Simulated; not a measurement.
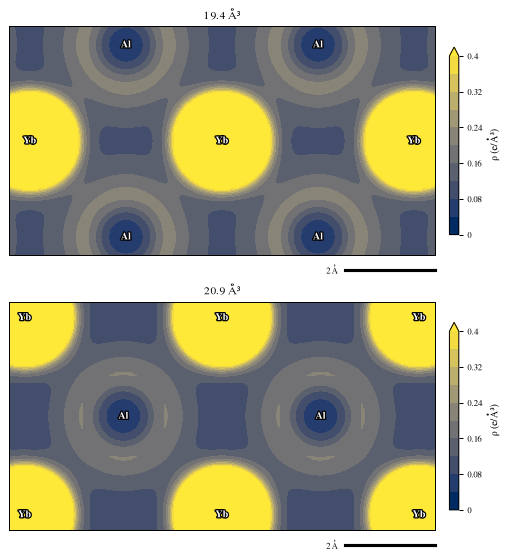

YbAl3. The valence electron density of cells scaled evenly to different volumes (given per atom above each panel), on the (100) plane of each (indices in the axes of the cell below), at one length scale and on one colour scale.

A structure from a database of computed crystals, not necessarily the ambient phase; no Hubbard U on the f states and no spin–orbit coupling; the program warned that a starting moment wasn't kept; spin-polarised, but the moments vanished.

Theory: Kohn-Sham DFT of a periodic cell, PBEsol, built-in PAW.

In a PAW calculation such maps are meaningful between the atoms, not at the nuclei.

The largest cell:

```xyz
4
Lattice="4.3763 0.0000 0.0000 0.0000 4.3763 0.0000 0.0000 0.0000 4.3763" Properties=species:S:1:pos:R:3 pbc="T T T"
Yb    0.0000    0.0000    0.0000
Al    2.1881    0.0000    2.1881
Al    2.1881    2.1881    0.0000
Al    0.0000    2.1881    2.1881
```

| volume (Å³/atom) | Yb–Al contact in the plane (Å) | ρ at its midpoint (e/Å³) | pressure (GPa) | 
| --- | --- | --- | --- |
| 19.37 | 3.015 | 0.163 | −3.9 | 
| 20.16 | 3.055 | ? | ? | 
| 20.95 | 3.094 | 0.146 | −7.6 | 

Q: Estimate the missing row, and compare with the calculation.

A: Over the known rows ln ρ falls by 1.39 per Å of Yb–Al distance (the line through the two), which gives 0.154 e/Å³ at 3.055 Å; the calculation gives 0.154 e/Å³. For the pressure, a straight line in volume between the neighbouring rows gives −5.8 GPa; the calculation gives −6.0.

Time and hardware: 3 timed runs behind this (PBEsol single point; inputs of 4 atoms) took 3.1 to 4.2 s of wall time each, on one thread of Intel Xeon at 2.3 GHz. Launch command: `dft run input.yaml --threads 1 --pin off --max-ram 3584MiB --backend cpu --events-out ev --progress --plain --runs-dir out`. The hosts were shared with other jobs. The program was a development build.
